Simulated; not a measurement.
# Single-point calculation, with input and output: Al

System: Al (slab, 8 atoms in the cell).
Method: DFT LDA, scalar-relativistic, plane waves, PAW, PAW set soft_1, no spin polarisation.

The structure derives from a Materials Project entry.

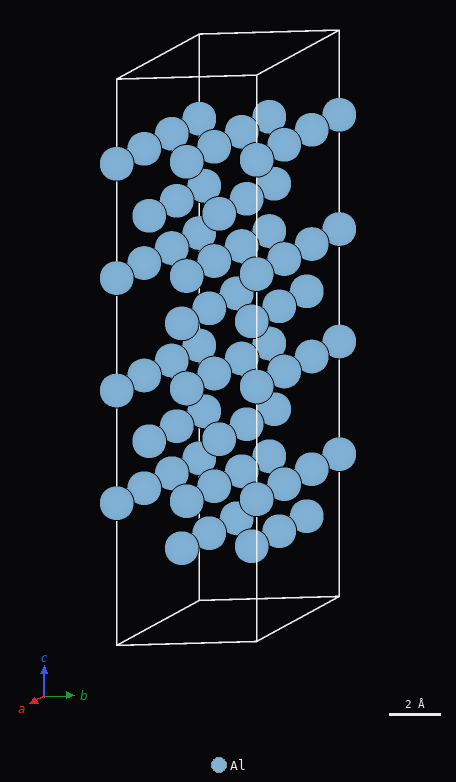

**Figure 1.** The structure (spheres-only view of the 3 × 2 repeat of the cell, with the vacuum cut short, seen slightly off an axis). An atom can appear more than once, as a periodic image.

Results in brief:

```csv
quantity,value
outcome,converged
electrons treated,24
free energy,−4102.1185 eV
"work function, top face",4.30 eV
"work function, bottom face",4.33 eV
Fermi energy,2.945 eV
gap on the k-point mesh,none (metallic)
work function (upper face),4.30 eV
largest force (length of the vector),0.046 eV/Å
hardware,"1 thread of Arm Neoverse V1, 24 GiB of memory available, shared host"
wall time,12 s
peak memory,0.34 GiB
```

Remarks:

Warnings of the run: the PAW datasets were made with another functional.

Input file:
```yaml
crystal:
  lattice:
    - [2.8143536328, 0.0, 0.0]
    - [-1.4071768164, 2.4373017412, 0.0]
    - [0.0, 0.0, 31.7377649136]
  atoms:
    - { symbol: Al, position: [0.3333333333, 0.6666666667, 0.1260328196] }
    - { symbol: Al, position: [0.0, 0.0, 0.1988768788] }
    - { symbol: Al, position: [0.6666666667, 0.3333333333, 0.2717209379] }
    - { symbol: Al, position: [0.0, 0.0, 0.3445649971] }
    - { symbol: Al, position: [0.3333333333, 0.6666666667, 0.4167133937] }
    - { symbol: Al, position: [0.0, 0.0, 0.4899430415] }
    - { symbol: Al, position: [0.6666666667, 0.3333333333, 0.5631201539] }
    - { symbol: Al, position: [0.0, 0.0, 0.6376556436] }
basis:
  ecutwfc: 420
kpoints:
  mp_grid: { grid: [12, 12, 1] }
hamiltonian:
  xc: lda
  pseudopotentials: { kind: paw, paw: { folder: soft_1 } }
scf:
  occupations: { method: gaussian, width: 0.1 }
output:
  forces: true
  eigenvalues: true
efield:
  axis: 3
  dipole_correction: true
  ramp_width: 0.04
```

Run as:
```bash
dft run input.yaml --threads 1 --pin off --max-ram 3072MiB --backend cpu --events-out ev --progress --plain --runs-dir out
```

Output:
```
Warning: [file] the record states the generating functional pbe (its physics header spells it `PBE`), which answers neither for hamiltonian.xc's functional nor for the lda family's — results may be inconsistent (PPs are generated against a specific XC)
Engine: dft, aarch64-unknown-linux-gnu
Pseudopotentials: kind: paw
Pseudopotential: Al, paw, valence charge 3, recommended cutoff 420 eV (normal), [file]
Functional definition: SPW92
  exchange = slater_x
  correlation = pw_c
Crystal: 8 atoms, lattice volume = 217.703 Å³
Basis set: ecut = 420 eV, 4283 PW (Γ)
Bands: 20, of which v1, the nominal top of the filled ones, is band 12 counted from 1 (11 counted from 0)
Symmetry: 6 space group operations
Space group: P3m1 (ITA 156), of the structure as read, at distance tolerance 6.0e-5 Å
k-points: 19 of 144 (time reversal used)
Non-local potential: Al, projectors of the file, l = 0: 2, l = 1: 2, l = 2: 1
PAW form: soft (Blöchl's): semilocal exchange-correlation on the pseudo side does not see the compensation charge
PAW frozen core: Al, regenerated for the run's functional, and the local potential with it (the file was generated under x = pbe(κ = 0.804, μ = 0.2195149727645171), c = pbe(β = 0.06672455060314922))
PAW one-centre angular grid: Al, 110 points (default); XC on 64 Gauss nodes
Initial density: superposition of atomic densities (neutral atoms: chi_scale 0, normalization atom)
Initial wavefunctions: pseudopotential atomic-orbital guess
Functional: x = slater, c = lda
SCF iter   1: F=—  HF=-4103.207463 eV  |F-HF|=—  |Δ(HF+E_count)|=         —  Δρ=1.93e-2  dr2=1.35e1  ethr=3.10e-3  p=0.000 e·Å  D=1.20e-8 V/Å  ΔV_dip=-0.00 eV  dr2_dipole=5.48e-2  V_vac-E_F(+/−)=7.22/7.22 eV  ⟨swp⟩=10.1  Hψ=2937  notcnv=0  defer=1
efield: sawtooth ramp at fractional position 0.8618 (placed from the atoms, in the widest stretch of the axis that holds none; the zero of the levels goes with the place), width 0.0400; the density the first Hamiltonian is built on has a dipole p = 0.000 e·Å; the dipole correction subtracts the counter field D = 1.20e-8 V/Å, which shifts the + side's vacuum level by -0.00 eV against the − side's; the planar-averaged density in the ramp window peaks in size at 2.6e-8 e/Å³
preconditioner: auto → LDOS  [metal: Δε(μ)=0.007 eV  Ē_g=7.213 eV  σ=0.100 eV  W_gap=0.04  n_scr=18 (ndim 8)  ℏωp=12.3 eV  f_vac=0.328  D(μ)=3.33/eV (n_scr^D=16)  β→1.0]
SCF iter   2: F=—  HF=-4102.176915 eV  |F-HF|=—  |Δ(HF+E_count)|=    1.03e0  Δρ=7.35e-3  dr2=7.88e-1  ethr=3.10e-3  p=-0.005 e·Å  D=-3.98e-3 V/Å  ΔV_dip=0.13 eV  dr2_dipole=1.19e-1  V_vac-E_F(+/−)=4.18/4.06 eV  ⟨swp⟩=4.3  Hψ=979  notcnv=0  defer=38
SCF iter   3: F=—  HF=-4102.141572 eV  |F-HF|=—  |Δ(HF+E_count)|=   3.53e-2  Δρ=2.71e-3  dr2=2.59e-1  ethr=3.10e-3  p=0.007 e·Å  D=5.59e-3 V/Å  ΔV_dip=-0.18 eV  dr2_dipole=1.68e-1  V_vac-E_F(+/−)=4.48/4.65 eV  ⟨swp⟩=3.0  Hψ=601  notcnv=0  defer=41
SCF iter   4: F=—  HF=-4102.118823 eV  |F-HF|=—  |Δ(HF+E_count)|=   2.27e-2  Δρ=6.07e-4  dr2=3.87e-3  ethr=1.08e-3  p=0.001 e·Å  D=1.20e-3 V/Å  ΔV_dip=-0.04 eV  dr2_dipole=1.24e-3  V_vac-E_F(+/−)=4.41/4.44 eV  ⟨swp⟩=2.4  Hψ=556  notcnv=0  defer=40
SCF iter   5: F=—  HF=-4102.118484 eV  |F-HF|=—  |Δ(HF+E_count)|=   3.40e-4  Δρ=1.82e-4  dr2=8.71e-4  ethr=1.61e-5  p=0.002 e·Å  D=1.29e-3 V/Å  ΔV_dip=-0.04 eV  dr2_dipole=5.38e-4  V_vac-E_F(+/−)=4.30/4.34 eV  ⟨swp⟩=2.4  Hψ=639  notcnv=0  defer=40
SCF iter   6: F=—  HF=-4102.118492 eV  |F-HF|=—  |Δ(HF+E_count)|=   8.80e-6  Δρ=4.50e-5  dr2=4.95e-5  ethr=3.63e-6  p=0.001 e·Å  D=1.22e-3 V/Å  ΔV_dip=-0.04 eV  dr2_dipole=1.72e-6  V_vac-E_F(+/−)=4.30/4.34 eV  ⟨swp⟩=1.0  Hψ=349  notcnv=0  defer=40
SCF iter   7: F=—  HF=-4102.118516 eV  |F-HF|=—  |Δ(HF+E_count)|=   2.32e-5  Δρ=1.55e-5  dr2=3.52e-6  ethr=2.06e-7  p=0.001 e·Å  D=1.21e-3 V/Å  ΔV_dip=-0.04 eV  dr2_dipole=3.41e-7  V_vac-E_F(+/−)=4.30/4.34 eV  ⟨swp⟩=2.2  Hψ=519  notcnv=0  defer=40
SCF iter   8: F=—  HF=-4102.118515 eV  |F-HF|=—  |Δ(HF+E_count)|=   4.03e-7  Δρ=4.60e-6  dr2=2.31e-7  ethr=1.47e-8  p=0.001 e·Å  D=1.20e-3 V/Å  ΔV_dip=-0.04 eV  dr2_dipole=1.23e-8  V_vac-E_F(+/−)=4.30/4.33 eV  ⟨swp⟩=2.2  Hψ=524  notcnv=0  defer=40
SCF iter   9: F=-4102.118515 eV  HF=-4102.118515 eV  |F-HF|=7.62e-9  |Δ(HF+E_count)|=   1.06e-8  Δρ=1.13e-6  dr2=1.31e-8  ethr=4.17e-10  p=0.001 e·Å  D=1.20e-3 V/Å  ΔV_dip=-0.04 eV  dr2_dipole=7.65e-11  V_vac-E_F(+/−)=4.30/4.33 eV  ⟨swp⟩=21.7  Hψ=2716  notcnv=0
SCF 1 converged in 9 iterations: F = -4102.118515 eV  dr2 = 1.31e-8
  greatest PAW one-centre occupation: 0.475 electrons in one spin orbital (limit 2), on the Al atom at site 7 (counted from 0), in its partial waves of l = 0
```

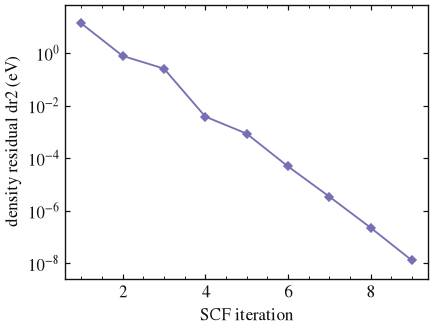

**Figure 2.** Convergence of the self-consistent field: density residual dr2 against the SCF iteration. The residual falls at every step.

```
SCF converged after 9 iterations
Free energy (F): -4102.118515 eV
Harris-Foulkes:  -4102.118515 eV  (|F-HF|=7.62e-9)
Internal energy: -4102.108636 eV  (E = F + TS)
E sigma→0 (E₀):  -4102.113575 eV
Entropy (-TS):   -0.009880 eV (-1.235 meV/atom)
Fermi energy:    2.945230 eV
Dipole field:    D = 0.001193 V/Å  (p = 0.001435 e·Å, saw-weighted, corrected)
Work function:   Φ+ = 4.2965 eV   Φ− = 4.3344 eV
Levels:          The Fermi level and band energies are counted from a zero that moves with the ramp; work functions are not
--- Per-component energies (eV) ---
  E_band       = -32.390504
  E_kinetic    = 181.029398
  E_local      = -6910.103020  (includes V_loc(G=0)·N_el)
  E_nonlocal   = 86.275878
  E_hartree    = 3438.333326
  E_xc         = -298.851301
  E_vxc        = -235.407721  (∫ρ·V_xc dr)
  E_paw        = -3561.889628  (= ΣΔE_a)
  E_vpaw       = -30.852742  (= ΣTr[D̂ρ^β])
  E_aug_tail   = -0.000038  (compensation charges beyond the density's cutoff)
  E_efield     = 0.000001  (sawtooth field / dipole correction)
  E_vefield    = 0.000697  (∫n·V_field dr)
  E_ewald      = 2962.651013
  E_core_change = 0.445733  (= ΣΔE_core)
  E_smearing   = -0.009880  (= −TS)
  E_closure    = -0.000000  (closes the sum)
  Σ components = -4102.118515   (vs F -4102.118515, Δ=0.00e0)
--- Forces (eV/Å), atoms counted from 1 ---
  atom   1  Al     0.00000000     0.00000000    -0.04634201
  atom   2  Al     0.00000000    -0.00000000     0.01871473
  atom   3  Al     0.00000000    -0.00000000     0.01448241
  atom   4  Al     0.00000000    -0.00000000     0.00030509
  atom   5  Al     0.00000000     0.00000000     0.01661195
  atom   6  Al    -0.00000000     0.00000000    -0.01458594
  atom   7  Al     0.00000000    -0.00000000     0.01868813
  atom   8  Al     0.00000000     0.00000000    -0.00812582
  max |Σ_I F_I| component: 2.51e-4 eV/Å
--- Band table (eV; the first three rows and the last of 19) ---
  k-point 0: bands = ["-8.2293", "-7.9182", "-7.4462", "-6.7616", "-5.9395", "-4.9237", "-3.7523", "-2.3755", "-1.0312", "0.5998", "2.2349", "3.8980", "5.4181", "6.5843", "7.0962", "8.1787", "8.2129", "10.0659", "10.1162", "12.3630"]
  k-point 1: bands = ["-8.0570", "-7.7462", "-7.2748", "-6.5908", "-5.7696", "-4.7547", "-3.5843", "-2.2073", "-0.8705", "0.7611", "2.3941", "4.0548", "5.5749", "6.7451", "7.2643", "8.3388", "8.3667", "10.1997", "10.2378", "11.4114"]
  k-point 2: bands = ["-7.5414", "-7.2316", "-6.7617", "-6.0799", "-5.2612", "-4.2494", "-3.0820", "-1.7053", "-0.3887", "1.2416", "2.8654", "4.5126", "6.0213", "7.1827", "7.7357", "8.2403", "8.4351", "8.7975", "8.8880", "9.0556"]
  k-point 18: bands = ["-0.3084", "-0.1735", "-0.1725", "-0.0296", "0.1013", "0.1213", "0.3510", "0.5139", "0.5381", "0.9362", "1.0715", "1.2144", "2.0159", "2.1139", "2.3944", "2.6560", "3.1505", "3.2106", "4.2933", "4.3158"]
```

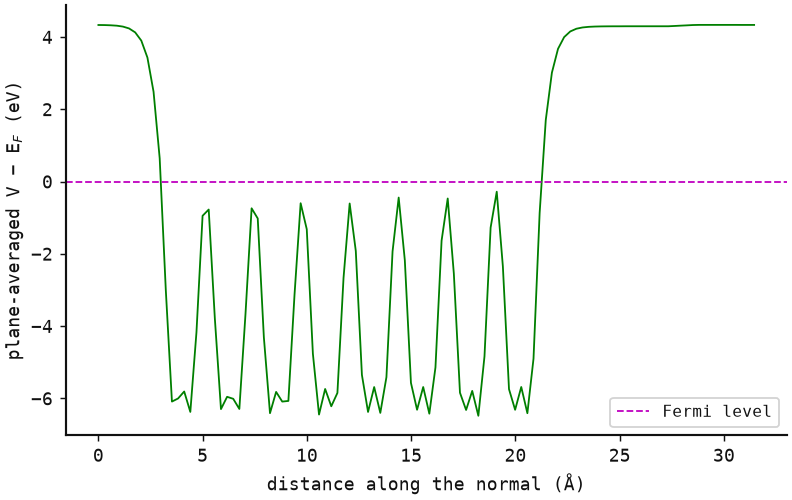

**Figure 3.** Plane average of the electrostatic potential energy of an electron across the cell, from the Fermi level. The vacuum level lies 4.30 eV above the Fermi level on the upper side and 4.33 eV on the lower.

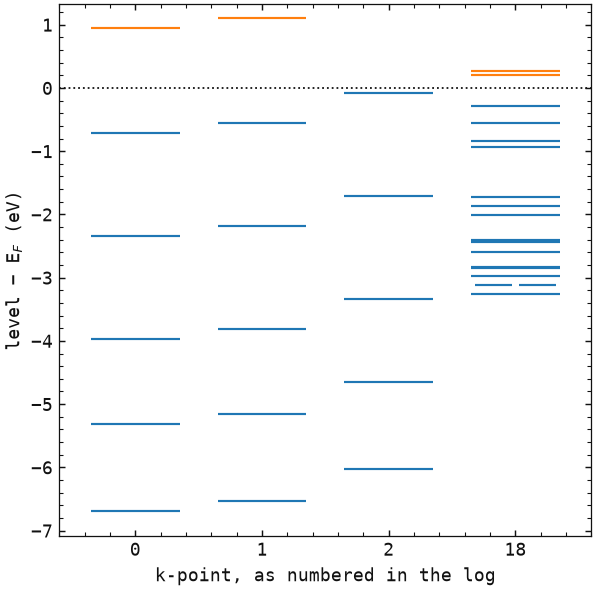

**Figure 4.** Kohn–Sham levels near the Fermi level (dotted) at the few k-points that the log prints; levels within 0.02 eV of each other stand side by side. The system is metallic on the full mesh.
